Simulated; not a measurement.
**Geometry relaxation of BaAl15N16 (part 1 of 4)**

BaAl15N16 (defect cell, 32 atoms in the cell), computed with DFT, PBE, plane-wave PAW, default files, scalar-relativistic, spin-polarised.

The structure derives from an entry of the Crystallography Open Database. It belongs to a series of runs on one base structure; here: Ba on a Al site, charge +0, ions relaxed. Figures and captions count atoms from 1; the log counts them from 0 in places.

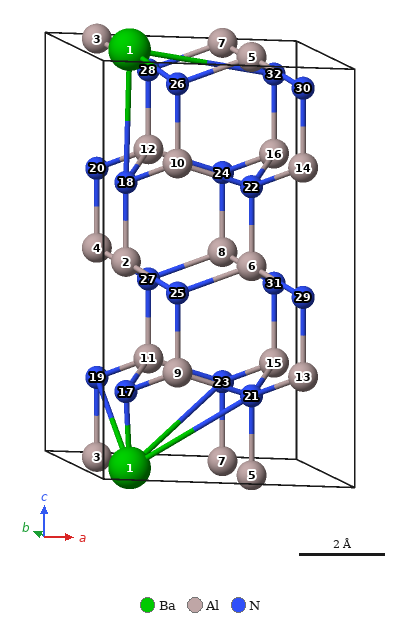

The input geometry (ball-and-stick view of the cell of the calculation, seen slightly off an axis; atoms are numbered from 1 in the order of the input). An atom can appear more than once, as a periodic image.

Input file:
```yaml
crystal:
  lattice:
    - [6.226, 0.0, 0.0]
    - [-3.113, 5.391874164, 0.0]
    - [0.0, 0.0, 9.962]
  atoms:
    - { symbol: Ba, position: [0.1842191935, 0.3461826748, 0.0069546308], spin: 1.0 }
    - { symbol: Al, position: [0.1666666666, 0.3333333334, 0.5] }
    - { symbol: Al, position: [0.1666666666, 0.8333333334, 0.0] }
    - { symbol: Al, position: [0.1666666666, 0.8333333334, 0.5] }
    - { symbol: Al, position: [0.6666666666, 0.3333333334, 0.0] }
    - { symbol: Al, position: [0.6666666666, 0.3333333334, 0.5] }
    - { symbol: Al, position: [0.6666666666, 0.8333333334, 0.0] }
    - { symbol: Al, position: [0.6666666666, 0.8333333334, 0.5] }
    - { symbol: Al, position: [0.3333333334, 0.1666666666, 0.25] }
    - { symbol: Al, position: [0.3333333334, 0.1666666666, 0.75] }
    - { symbol: Al, position: [0.3333333334, 0.6666666666, 0.25] }
    - { symbol: Al, position: [0.3333333334, 0.6666666666, 0.75] }
    - { symbol: Al, position: [0.8333333334, 0.1666666666, 0.25] }
    - { symbol: Al, position: [0.8333333334, 0.1666666666, 0.75] }
    - { symbol: Al, position: [0.8333333334, 0.6666666666, 0.25] }
    - { symbol: Al, position: [0.8333333334, 0.6666666666, 0.75] }
    - { symbol: "N", position: [0.1666666666, 0.3333333334, 0.19] }
    - { symbol: "N", position: [0.1666666666, 0.3333333334, 0.69] }
    - { symbol: "N", position: [0.1666666666, 0.8333333334, 0.19] }
    - { symbol: "N", position: [0.1666666666, 0.8333333334, 0.69] }
    - { symbol: "N", position: [0.6666666666, 0.3333333334, 0.19] }
    - { symbol: "N", position: [0.6666666666, 0.3333333334, 0.69] }
    - { symbol: "N", position: [0.6666666666, 0.8333333334, 0.19] }
    - { symbol: "N", position: [0.6666666666, 0.8333333334, 0.69] }
    - { symbol: "N", position: [0.3333333334, 0.1666666666, 0.44] }
    - { symbol: "N", position: [0.3333333334, 0.1666666666, 0.94] }
    - { symbol: "N", position: [0.3333333334, 0.6666666666, 0.44] }
    - { symbol: "N", position: [0.3333333334, 0.6666666666, 0.94] }
    - { symbol: "N", position: [0.8333333334, 0.1666666666, 0.44] }
    - { symbol: "N", position: [0.8333333334, 0.1666666666, 0.94] }
    - { symbol: "N", position: [0.8333333334, 0.6666666666, 0.44] }
    - { symbol: "N", position: [0.8333333334, 0.6666666666, 0.94] }
magnetization:
  spin_polarized: true
kpoints:
  mp_grid: { grid: [4, 4, 2] }
scf:
  occupations: { method: fermi_dirac, width: 0.01 }
hamiltonian:
  xc: pbe
  pseudopotentials: { kind: paw }
output:
  forces: true
  stress: true
  populations: true
  efg:
    quadrupole_moments_barn: { Ba: 0.236, Al: 0.1466, "N": 0.02044 }
    contact_densities: true
relax:
  f_tol: 0.03
  max_steps: 40
```

Run on 4 threads of Arm Neoverse V2, 24 GiB of memory available, shared host.

Run as:
```bash
dft run input.yaml --threads 4 --pin off --max-ram 8192MiB --backend cpu --events-out ev --progress --plain --runs-dir out
```

Log:
```
Warning: output.stress: scf.convergence.dr2_threshold = 1e-7 eV (the SCF's general default) is looser than the 3.2e-9 eV advised for a printed stress (1e-10 eV for each atom of the cell: 32). What an SCF threshold leaves in a stress goes as its square root, and in the free energy as the threshold itself, and one threshold admits the most on a small cell: of the crystals measured, under no hybrid functional and no lock of the moments, on runs that ended without the residual-converged pass, on stresses that held no estimate of that error, the worst erred by over 100 MPa in a component at 1e-7 eV an atom and by under 5 at 1e-10. Every solve of this run answers to scf.convergence.dr2_threshold, and the tensor of one is reported: a single SCF on the reported geometry and on this run's grids (its basis.xc_grid and basis.ecutrho_ratio typed), with scf.convergence.dr2_threshold at 3.2e-9 eV or tighter, prints it and tightens no other solve. Else set scf.convergence.dr2_threshold to 3.2e-9 eV or tighter. The threshold is an SCF's pass mark: one that does not reach it within its budget of iterations ends unconverged, or closes short of it on a stop that the run arms, and scf.convergence.dr2_threshold's page says what that costs each kind of run
Ba: output.efg is read without spin–orbit coupling, which moves field gradients at and beside such atoms by some per cent and up to a factor of two; PAW files take it under magnetization.noncollinear and magnetization.spin_orbit
Engine: dft, aarch64-unknown-linux-gnu
Pseudopotentials: kind: paw
Pseudopotential: Ba, paw, valence charge 10, recommended cutoff 420 eV (normal), Ba.paw
Pseudopotential: Al, paw, valence charge 3, recommended cutoff 420 eV (normal), Al.paw
Pseudopotential: N, paw, valence charge 5, recommended cutoff 420 eV (normal), N.paw
Functional definition: PBE
  parameter kappa = 0.804
  parameter beta = 0.06672455060314922
  exchange = pbe_x(kappa = kappa, mu = beta*pi^2/3)
  correlation = pbe_c(beta = beta)
Crystal: 32 atoms, lattice volume = 334.422 Å³
Basis set: ecut = 420 eV, 6537 PW (Γ), exchange–correlation on 90×90×144 points (8 copies of the dense FFT grid, shifted against one another)
Bands: 100, of which v1, the nominal top of the filled ones, is band 68 counted from 1 (67 counted from 0)
Symmetry: 1 space group operations
Space group: P1 (ITA 1), of the structure as read, at distance tolerance 6.9e-5 Å
Magnetic group: BNS 1.1 (UNI 1), of the structure as read, at distance tolerance 6.9e-5 Å
k-points: 20 of 32 (time reversal used)
Non-local potential: Ba, projectors of the file, l = 0: 3, l = 1: 2, l = 2: 2, l = 3: 2
Non-local potential: Al, projectors of the file, l = 0: 2, l = 1: 2, l = 2: 1
Non-local potential: N, projectors of the file, l = 0: 2, l = 1: 2, l = 2: 1
PAW form: soft (Blöchl's): semilocal exchange-correlation on the pseudo side does not see the compensation charge
PAW one-centre angular grid: Ba, 194 points (default); XC on 64 Gauss nodes
PAW one-centre angular grid: Al, 110 points (default); XC on 64 Gauss nodes
PAW one-centre angular grid: N, 110 points (default); XC on 64 Gauss nodes
Initial density: superposition of atomic densities (chi_scale 0.1, normalization cell, long waves kept (reshape's long-wave potential 0.48 eV rms))
Starting moments: Σ|m| = 1 μB on 1 of 32 sites
Initial wavefunctions: pseudopotential atomic-orbital guess
Functional: x = pbe(κ = 0.804, μ = 0.2195149727645171), c = pbe(β = 0.06672455060314922)
SCF iter   1: F=—  HF=-20213.816247 eV  |F-HF|=—  |Δ(HF+E_count)|=         —  Δρ=7.39e-2 (↑7.04e-2 ↓7.39e-2)  dr2=1.19e2  dr2_m=1.40e-1  M=0.000 μB ∫|m|=0.128 μB  β_m=0.30  ethr=3.10e-3  ⟨swp⟩=6.9  Hψ=19712  notcnv=0  defer=789
preconditioner: auto → Resta (q_TF=auto, 2.345 Å⁻¹)  ε∞=3.9  [insulator: Δε(μ)=0.175 eV  Ē_g=13.685 eV  σ=0.010 eV  W_gap=1.00  n_scr=72 (ndim 8)  ℏωp=23.4 eV  f_vac=0.000  D(μ)=0.01/eV (n_scr^D=0)  ε∞_Penn≈3.9]
spin=Collinear: Resta preconditioning applied to the charge; magnetization (m = ρ↑ − ρ↓) channel mixes plain (no charge-response kernel on spin).
SCF iter   2: F=—  HF=-20190.272673 eV  |F-HF|=—  |Δ(HF+E_count)|=    2.35e1  Δρ=3.65e-2 (↑3.53e-2 ↓3.65e-2)  dr2=2.78e1  dr2_m=5.49e-2  M=0.179 μB ∫|m|=0.197 μB  β_m=0.30  ethr=3.10e-3  ⟨swp⟩=3.4  Hψ=7760  notcnv=0  defer=1085
SCF iter   3: F=—  HF=-20183.021106 eV  |F-HF|=—  |Δ(HF+E_count)|=    7.25e0  Δρ=1.80e-2 (↑1.72e-2 ↓1.80e-2)  dr2=3.08e0  dr2_m=3.02e-2  M=0.125 μB ∫|m|=0.144 μB  β_m=0.30  ethr=3.10e-3  ⟨swp⟩=3.3  Hψ=7742  notcnv=0  defer=1073
SCF iter   4: F=—  HF=-20182.552877 eV  |F-HF|=—  |Δ(HF+E_count)|=   4.68e-1  Δρ=1.17e-2 (↑1.15e-2 ↓1.17e-2)  dr2=9.69e-1  dr2_m=1.57e-2  M=0.125 μB ∫|m|=0.139 μB  β_m=0.30  ethr=2.28e-3  ⟨swp⟩=2.5  Hψ=4949  notcnv=0  defer=1031
SCF iter   5: F=—  HF=-20182.439666 eV  |F-HF|=—  |Δ(HF+E_count)|=   1.13e-1  Δρ=3.20e-3 (↑3.20e-3 ↓2.20e-3)  dr2=8.81e-2  dr2_m=8.18e-3  M=0.124 μB ∫|m|=0.135 μB  β_m=0.30  ethr=7.18e-4  ⟨swp⟩=4.3  Hψ=5773  notcnv=0  defer=1031
SCF iter   6: F=—  HF=-20182.440591 eV  |F-HF|=—  |Δ(HF+E_count)|=   9.25e-4  Δρ=1.64e-3 (↑1.64e-3 ↓1.32e-3)  dr2=9.95e-3  dr2_m=4.35e-3  M=0.124 μB ∫|m|=0.132 μB  β_m=0.30  ethr=6.53e-5  ⟨swp⟩=3.0  Hψ=6865  notcnv=0  defer=1029
SCF iter   7: F=—  HF=-20182.441609 eV  |F-HF|=—  |Δ(HF+E_count)|=   1.02e-3  Δρ=1.03e-3 (↑9.61e-4 ↓1.03e-3)  dr2=1.92e-3  dr2_m=2.33e-3  M=0.123 μB ∫|m|=0.130 μB  β_m=0.30  ethr=7.37e-6  ⟨swp⟩=3.6  Hψ=5806  notcnv=0  defer=1029
Mixer restart at iter 7: flushing history
spin-set hold released at iteration 7 (site moments contracting): the magnetisation degrees of freedom join the quasi-Newton model from the next iteration; the mixer history was flushed
SCF iter   8: F=—  HF=-20182.442864 eV  |F-HF|=—  |Δ(HF+E_count)|=   1.26e-3  Δρ=7.46e-4 (↑7.17e-4 ↓7.46e-4)  dr2=1.10e-3  dr2_m=1.25e-3  M=0.122 μB ∫|m|=0.129 μB  β_m=0.65  ethr=1.42e-6  ⟨swp⟩=2.0  Hψ=3483  notcnv=0  defer=1029
SCF iter   9: F=—  HF=-20182.444705 eV  |F-HF|=—  |Δ(HF+E_count)|=   1.84e-3  Δρ=1.04e-4 (↑8.14e-5 ↓1.04e-4)  dr2=1.03e-4  dr2_m=6.07e-6  M=0.118 μB ∫|m|=0.125 μB  β_m=0.65  ethr=8.15e-7  ⟨swp⟩=2.0  Hψ=5970  notcnv=0  defer=1029
SCF iter  10: F=—  HF=-20182.444727 eV  |F-HF|=—  |Δ(HF+E_count)|=   2.13e-5  Δρ=5.09e-5 (↑5.09e-5 ↓3.55e-5)  dr2=2.17e-5  dr2_m=1.92e-6  M=0.118 μB ∫|m|=0.125 μB  β_m=0.72  ethr=1.67e-8  ⟨swp⟩=2.3  Hψ=12669  notcnv=0
SCF iter  11: F=—  HF=-20182.444734 eV  |F-HF|=—  |Δ(HF+E_count)|=   7.50e-6  Δρ=2.75e-5 (↑1.70e-5 ↓2.75e-5)  dr2=5.28e-6  dr2_m=5.40e-7  M=0.118 μB ∫|m|=0.125 μB  β_m=0.72  ethr=1.61e-8  ⟨swp⟩=4.0  Hψ=9650  notcnv=0
SCF iter  12: F=—  HF=-20182.444735 eV  |F-HF|=—  |Δ(HF+E_count)|=   1.24e-6  Δρ=1.06e-5 (↑1.06e-5 ↓8.51e-6)  dr2=7.32e-7  dr2_m=1.27e-7  M=0.118 μB ∫|m|=0.126 μB  β_m=0.66  ethr=3.91e-9  ⟨swp⟩=3.2  Hψ=9489  notcnv=0
SCF iter  13: F=—  HF=-20182.444735 eV  |F-HF|=—  |Δ(HF+E_count)|=   5.23e-8  Δρ=3.91e-6 (↑3.91e-6 ↓3.80e-6)  dr2=2.93e-8  dr2_m=3.87e-8  M=0.119 μB ∫|m|=0.126 μB  β_m=0.79  ethr=5.42e-10  ⟨swp⟩=3.0  Hψ=7003  notcnv=0
SCF iter  14: F=-20182.444735 eV  HF=-20182.444735 eV  |F-HF|=1.59e-8  |Δ(HF+E_count)|=   4.59e-8  Δρ=2.45e-6 (↑2.21e-6 ↓2.45e-6)  dr2=2.84e-8  dr2_m=1.07e-8  M=0.119 μB ∫|m|=0.126 μB  ethr=2.17e-11  ⟨swp⟩=2.0  Hψ=6858  notcnv=0
SCF 1 converged in 14 iterations: F = -20182.444735 eV  dr2 = 2.84e-8
  greatest PAW one-centre occupation: 0.963 electrons in one spin orbital (limit 2), on the Ba atom at site 0 (counted from 0), in its partial waves of l = 0
relax step   1: F+E_penalty+E_count = -20182.44473546 eV  Δ(F+E_penalty+E_count) = +0.000e0 eV  max|allowed force component| = 1.429e1 eV/Å  Δτ_max = 0.0000 Å  (14 SCF iters, dr2 threshold 2.25e-5 eV, accepted)
Initial density: handed on by an earlier stage of this run
Starting moments: Σ|m| = 1 μB on 1 of 32 sites; this step starts from the density that it was given
Initial wavefunctions: those handed on with the density
iter 1 solved again at ethr=6.95e-4 eV; its pass at ethr=3.10e-3 eV (dr2=9.39e-1 eV) is discarded
SCF iter   1: F=—  HF=-20188.615760 eV  |F-HF|=—  |Δ(HF+E_count)|=         —  Δρ=7.86e-3 (↑7.86e-3 ↓7.64e-3)  dr2=9.25e-1  dr2_m=7.85e-4  M=0.122 μB ∫|m|=0.130 μB  β_m=0.30  ethr=6.95e-4  ⟨swp⟩=1.0  Hψ=17889  notcnv=0  defer=954
preconditioner: auto → Kerker (q_TF=auto, 2.345 Å⁻¹)  [metal: Δε(μ)=0.010 eV  Ē_g=13.103 eV  σ=0.010 eV  W_gap=0.23  n_scr=72 (ndim 8)  ℏωp=23.4 eV  f_vac=0.000  D(μ)=5.37/eV (n_scr^D=22)]
spin=Collinear: Kerker preconditioning applied to the charge; magnetization (m = ρ↑ − ρ↓) channel mixes plain (no charge-response kernel on spin).
SCF iter   2: F=—  HF=-20188.467464 eV  |F-HF|=—  |Δ(HF+E_count)|=   1.48e-1  Δρ=5.41e-3 (↑5.41e-3 ↓5.24e-3)  dr2=4.72e-1  dr2_m=4.34e-4  M=0.123 μB ∫|m|=0.131 μB  β_m=0.62  ethr=6.85e-4  ⟨swp⟩=2.0  Hψ=3243  notcnv=0  defer=955
SCF iter   3: F=—  HF=-20188.328771 eV  |F-HF|=—  |Δ(HF+E_count)|=   1.39e-1  Δρ=1.06e-3 (↑1.01e-3 ↓1.06e-3)  dr2=2.06e-2  dr2_m=2.61e-5  M=0.124 μB ∫|m|=0.135 μB  β_m=0.65  ethr=3.50e-4  ⟨swp⟩=2.6  Hψ=5427  notcnv=0  defer=999
SCF iter   4: F=—  HF=-20188.325018 eV  |F-HF|=—  |Δ(HF+E_count)|=   3.75e-3  Δρ=6.42e-4 (↑6.42e-4 ↓6.22e-4)  dr2=6.64e-3  dr2_m=3.53e-6  M=0.124 μB ∫|m|=0.136 μB  β_m=0.66  ethr=1.53e-5  ⟨swp⟩=2.3  Hψ=6040  notcnv=0  defer=1002
SCF iter   5: F=—  HF=-20188.324208 eV  |F-HF|=—  |Δ(HF+E_count)|=   8.10e-4  Δρ=3.85e-4 (↑3.40e-4 ↓3.85e-4)  dr2=2.40e-3  dr2_m=4.15e-6  M=0.124 μB ∫|m|=0.137 μB  β_m=0.65  ethr=4.92e-6  ⟨swp⟩=2.0  Hψ=5763  notcnv=0  defer=1002
SCF iter   6: F=—  HF=-20188.323876 eV  |F-HF|=—  |Δ(HF+E_count)|=   3.33e-4  Δρ=1.26e-4 (↑1.21e-4 ↓1.26e-4)  dr2=5.16e-4  dr2_m=8.74e-7  M=0.124 μB ∫|m|=0.138 μB  β_m=0.65  ethr=1.78e-6  ⟨swp⟩=2.5  Hψ=4688  notcnv=0  defer=1002
SCF iter   7: F=—  HF=-20188.323817 eV  |F-HF|=—  |Δ(HF+E_count)|=   5.86e-5  Δρ=6.48e-5 (↑6.20e-5 ↓6.48e-5)  dr2=1.35e-4  dr2_m=5.36e-7  M=0.124 μB ∫|m|=0.138 μB  β_m=0.79  ethr=3.82e-7  ⟨swp⟩=3.0  Hψ=5530  notcnv=0  defer=1002
iter 8 did not close the SCF: its close was put off for a magnetic moment that had not settled (scf_convergence_deferred on its scf_iter line)
SCF iter   8: F=-20188.323754 eV  HF=-20188.323801 eV  |F-HF|=4.71e-5  |Δ(HF+E_count)|=   1.58e-5  Δρ=3.18e-5 (↑3.18e-5 ↓2.92e-5)  dr2=5.20e-5  dr2_m=2.59e-7  M=0.124 μB ∫|m|=0.138 μB  β_m=0.80  ethr=7.41e-8  ⟨swp⟩=1.5  Hψ=9822  notcnv=0
iter 9 did not close the SCF: its close was put off for a magnetic moment that had not settled (scf_convergence_deferred on its scf_iter line)
SCF iter   9: F=-20188.323778 eV  HF=-20188.323795 eV  |F-HF|=1.69e-5  |Δ(HF+E_count)|=   5.78e-6  Δρ=1.87e-5 (↑1.87e-5 ↓1.86e-5)  dr2=1.90e-5  dr2_m=1.38e-7  M=0.124 μB ∫|m|=0.138 μB  β_m=0.85  ethr=3.85e-8  ⟨swp⟩=1.8  Hψ=8891  notcnv=0
SCF iter  10: F=-20188.323787 eV  HF=-20188.323792 eV  |F-HF|=5.00e-6  |Δ(HF+E_count)|=   3.11e-6  Δρ=1.40e-5 (↑1.40e-5 ↓1.37e-5)  dr2=5.93e-6  dr2_m=7.23e-8  M=0.124 μB ∫|m|=0.139 μB  ethr=1.41e-8  ⟨swp⟩=1.8  Hψ=9308  notcnv=0
SCF 2 converged in 10 iterations: F = -20188.323787 eV  dr2 = 5.93e-6
[... from here on the iterations of each SCF are left out, up to the last one ...]
relax step   2: F+E_penalty+E_count = -20188.32378727 eV  Δ(F+E_penalty+E_count) = -5.879e0 eV  max|allowed force component| = 7.150e0 eV/Å  Δτ_max = 0.1948 Å  (10 SCF iters, dr2 threshold 1.00e-4 eV, accepted)
[... from here on the SCF iterations and repeated set-up lines of each step are left out, up to the last step ...]
SCF 3 converged in 23 iterations: F = -20190.689558 eV  dr2 = 7.41e-8
relax step   3: F+E_penalty+E_count = -20190.68955850 eV  Δ(F+E_penalty+E_count) = -2.366e0 eV  max|allowed force component| = 2.438e0 eV/Å  Δτ_max = 0.1997 Å  (23 SCF iters, dr2 threshold 1.00e-4 eV, accepted)
SCF 4 converged in 38 iterations: F = -20191.318343 eV  dr2 = 2.46e-11
relax step   4: F+E_penalty+E_count = -20191.31834289 eV  Δ(F+E_penalty+E_count) = -6.288e-1 eV  max|allowed force component| = 6.025e-1 eV/Å  Δτ_max = 0.1898 Å  (38 SCF iters, accepted)
SCF 5 converged in 13 iterations: F = -20191.429492 eV  dr2 = 8.06e-10
relax step   5: F+E_penalty+E_count = -20191.42949152 eV  Δ(F+E_penalty+E_count) = -1.111e-1 eV  max|allowed force component| = 4.153e-1 eV/Å  Δτ_max = 0.2000 Å  (13 SCF iters, accepted)
SCF 6 converged in 14 iterations: F = -20191.488528 eV  dr2 = 4.48e-10
relax step   6: F+E_penalty+E_count = -20191.48852842 eV  Δ(F+E_penalty+E_count) = -5.904e-2 eV  max|allowed force component| = 3.482e-1 eV/Å  Δτ_max = 0.2000 Å  (14 SCF iters, accepted)
SCF 7 converged in 11 iterations: F = -20191.496289 eV  dr2 = 8.92e-10
relax step   7: F+E_penalty+E_count = -20191.49628873 eV  Δ(F+E_penalty+E_count) = -7.760e-3 eV  max|allowed force component| = 1.492e-1 eV/Å  Δτ_max = 0.0479 Å  (11 SCF iters, accepted)
SCF 8 converged in 11 iterations: F = -20191.500556 eV  dr2 = 3.70e-10
relax step   8: F+E_penalty+E_count = -20191.50055618 eV  Δ(F+E_penalty+E_count) = -4.267e-3 eV  max|allowed force component| = 3.434e-2 eV/Å  Δτ_max = 0.0508 Å  (11 SCF iters, accepted)
```

The run behind this (32 atoms in its input) took 9.9 min (wall time) on 4 threads of Arm Neoverse V2. The machine was shared, so the time is rough. The program was a development build.
